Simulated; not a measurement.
CaPb₃: several calculations on one system

Part 1: Relaxation

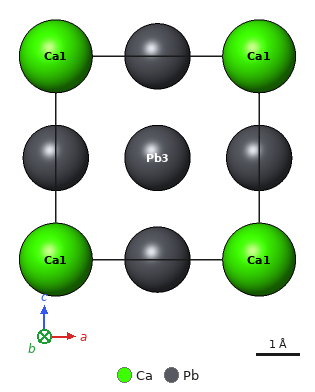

Starting structure of a crystal of CaPb₃ (set up in Pm-3m). The picture is a spheres-only view of the cell of the calculation, seen along the b axis.

Case: relaxed at 2 GPa.

These are results of DFT PBEsol, scalar-relativistic, plane waves, PAW, not measurements.

Input
```yaml
crystal:
  lattice:
    - [4.830385258, 0.0, 0.0]
    - [0.0, 4.830385258, 0.0]
    - [0.0, 0.0, 4.830385258]
  atoms:
    - { symbol: Ca, position: [0.0, 0.0, 0.0] }
    - { symbol: Pb, position: [0.0, 0.5, 0.5] }
    - { symbol: Pb, position: [0.5, 0.0, 0.5] }
    - { symbol: Pb, position: [0.5, 0.5, 0.0] }
basis:
  ecutwfc: 420
kpoints:
  mp_grid: { grid: [10, 10, 10] }
hamiltonian:
  xc: pbesol
scf:
  occupations: { method: gaussian, width: 0.1 }
output:
  forces: true
  stress: true
  eigenvalues: true
relax:
  adjacent_minimum: "off"
  f_tol: 0.008
  max_steps: 50
  cell: { stress_tol: 0.08, p_target: 2.0 }
```

Launched with:
```bash
dft run input.yaml --threads 1 --pin off --max-ram 2560MiB --backend cpu --events-out ev --progress --plain --runs-dir out
```

What does the optimiser find from here?

Answer. Over 2 accepted moves (3 points after the start) the energy rises by 5.4 meV per atom. With the target pressure of 2 GPa, the enthalpy E + pV changes by −2.2 meV per atom. All forces vanish by symmetry, so only the cell relaxes. Pressure: 0.89 GPa at the start and 1.98 GPa at the end. At 1 point the geometry stayed and the basis and grid were re-selected for the new cell (energy shift of 0.1 meV per atom at most each time). No atom moves by more than 0.005 Å relative to the cell. The drawn cell changes as follows: a = b = c 4.830 → 4.796 Å (−0.7 %); the volume changes by −2.1 %. Among the contacts that change: Ca1–Pb2 3.416 → 3.391 Å, Pb2–Pb3 3.416 → 3.391 Å. The space group stays Pm-3m (No. 221).

Part 2: Relaxation

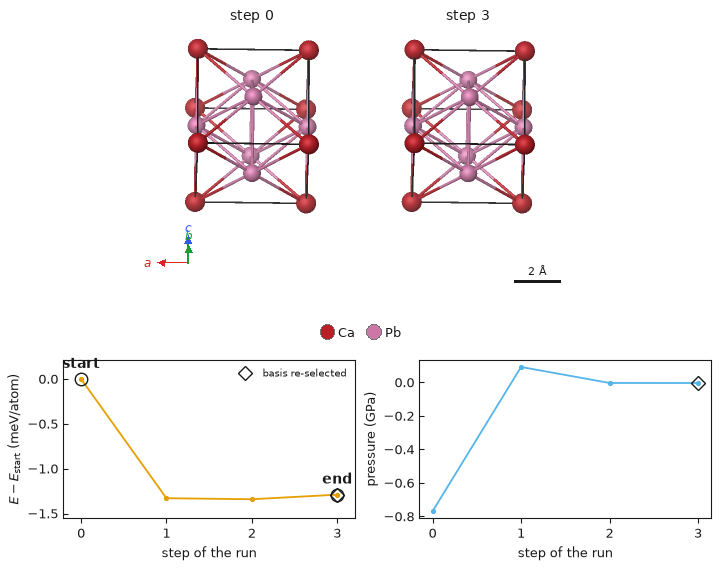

First and last geometry of a relaxation of solid CaPb3 (set up in Pm-3m), with the history of the run. Style: ball-and-stick. Shown: the cell of the calculation, from a free direction.

Computed with DFT PBEsol, scalar-relativistic, plane waves, PAW.

The input:
```yaml
crystal:
  lattice:
    - [4.891, 0.0, 0.0]
    - [0.0, 4.891, 0.0]
    - [0.0, 0.0, 4.891]
  atoms:
    - { symbol: Ca, position: [0.0, 0.0, 0.0] }
    - { symbol: Pb, position: [0.0, 0.5, 0.5] }
    - { symbol: Pb, position: [0.5, 0.0, 0.5] }
    - { symbol: Pb, position: [0.5, 0.5, 0.0] }
basis:
  ecutwfc: 420
kpoints:
  mp_grid: { grid: [10, 10, 10] }
hamiltonian:
  xc: pbesol
scf:
  occupations: { method: gaussian, width: 0.1 }
output:
  forces: true
  stress: true
  eigenvalues: true
  write_density: true
  write_potential: true
  elf: true
  volumetric_format: npy
relax:
  adjacent_minimum: "off"
  f_tol: 0.005
  max_steps: 80
  cell: { stress_tol: 0.05 }
```

Launched with:
```bash
dft run input.yaml --threads 1 --pin off --max-ram 2560MiB --backend cpu --events-out ev --progress --plain --runs-dir out
```

**Did the run converge, and what did it change?**

It converged. Over 2 accepted moves (3 points after the start) the energy falls by 1.3 meV per atom. All forces vanish by symmetry, so only the cell relaxes. Pressure: −0.77 GPa at the start and 0.00 GPa at the end. At 1 point the geometry stayed and the basis and grid were re-selected for the new cell (energy shift of 0.1 meV per atom at most each time). No atom moves by more than 0.005 Å relative to the cell. The volume changes by −1.8 %, with a = b = c 4.891 → 4.862 Å (−0.6 %). Near-neighbour distances that change, for instance: Ca1–Pb2 3.458 → 3.438 Å, Pb2–Pb3 3.458 → 3.438 Å. The space group stays Pm-3m (No. 221).

```tsv
step	E − E(0), meV/atom	pressure, GPa	volume, Å³/atom	note
0	0.00	-0.77	29.250	
1	-1.33	0.09	28.663	
2	-1.34	0.00	28.724	
3	-1.29	0.00	28.724	same geometry, new basis
```

Part 3: A change

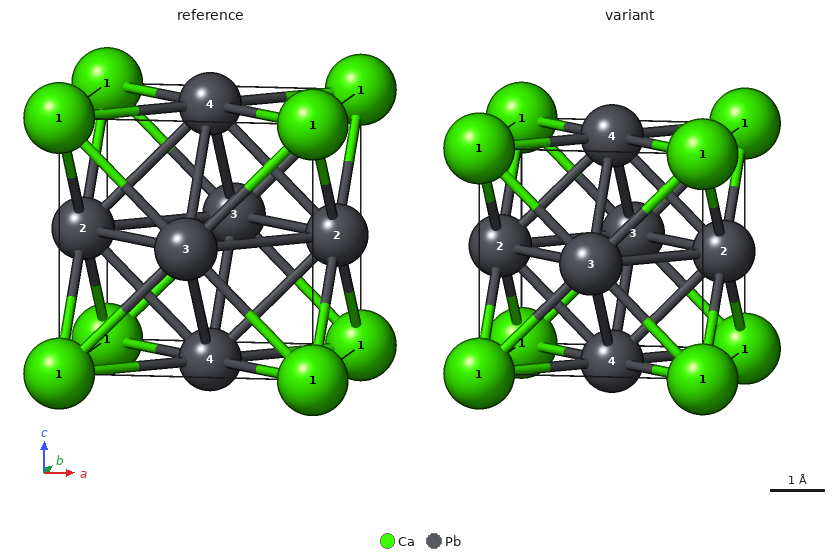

Left: crystalline CaPb$_{3}$ (set up in Pm-3m). Right: the same structure after one change, at the same scale. The picture is a ball-and-stick view of the cell of the calculation, seen slightly off an axis.

Method: DFT PBEsol, scalar-relativistic, plane waves, PAW. Set-up: plane-wave cutoff 420 eV; k-point mesh 10 × 10 × 10; occupations gaussian; smearing width 0.1 eV; no spin polarisation.

The crystal is put under a hydrostatic pressure of 40 GPa. Cell and atoms are relaxed at that pressure.

What does the change do?

Answer. The energy rises by 792 meV per atom. Pressure: 0.0 GPa before, 40.0 GPa after. The drawn cell changes as follows: a = b = c 4.862 → 4.283 Å (−11.9 %); the volume changes by −31.6 %. The atoms keep their places relative to the cell (all moves are under 0.005 Å). Near-neighbour distances before and after: Ca–Pb 3.438 → 3.029 Å, Pb–Pb 3.438 → 3.029 Å. The space group stays Pm-3m (No. 221).

Part 4: Series

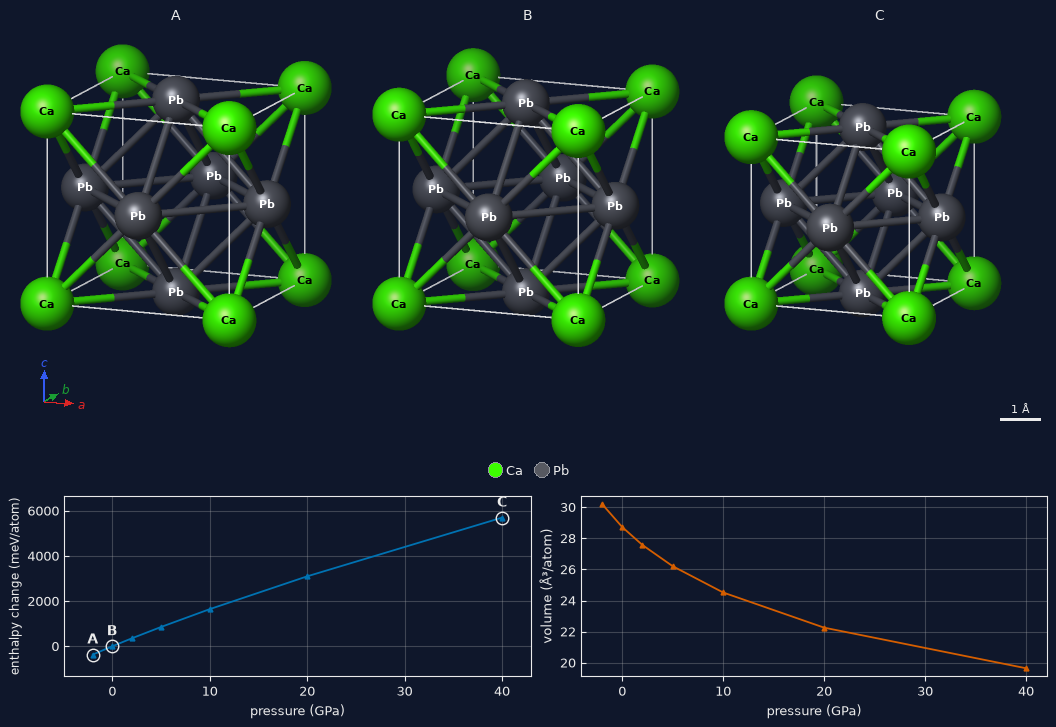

Members of a series of calculations on solid CaPb₃ (set up in Pm-3m), marked on the first curve. A ball-and-stick model of the cell of the calculation, seen slightly off an axis.

Level of theory: DFT PBEsol, scalar-relativistic, plane waves, PAW. Settings: plane-wave cutoff 420 eV; k-point mesh 10 × 10 × 10; occupations gaussian; smearing width 0.1 eV; no spin polarisation.

Describe the series.

Answer. The structure is relaxed at several pressures. A (pressure −2.0 GPa): enthalpy change −367 meV/atom, volume 30.21 Å³ per atom. B (pressure 0.0 GPa): enthalpy change 0.0 meV/atom, volume 28.72 Å³ per atom. C (pressure 40.0 GPa): enthalpy change 5697 meV/atom, volume 19.65 Å³ per atom. The rest compares A with C. Cell: a = b = c 4.944 → 4.283 Å (−13.4 %). Volume −35.0 %. Near-neighbour distances before and after: Ca–Pb 3.496 → 3.029 Å, Pb–Pb 3.496 → 3.029 Å.

Run times: 7 of the runs behind this (inputs of 4 atoms) took 33 to 42 s of wall time each (median 38 s), on one thread of Arm Neoverse V2 or Intel Xeon Platinum 8488C (Sapphire Rapids). Of these: PBEsol cell relaxation, 42 s. The hosts were shared with other jobs. The program was a development build.
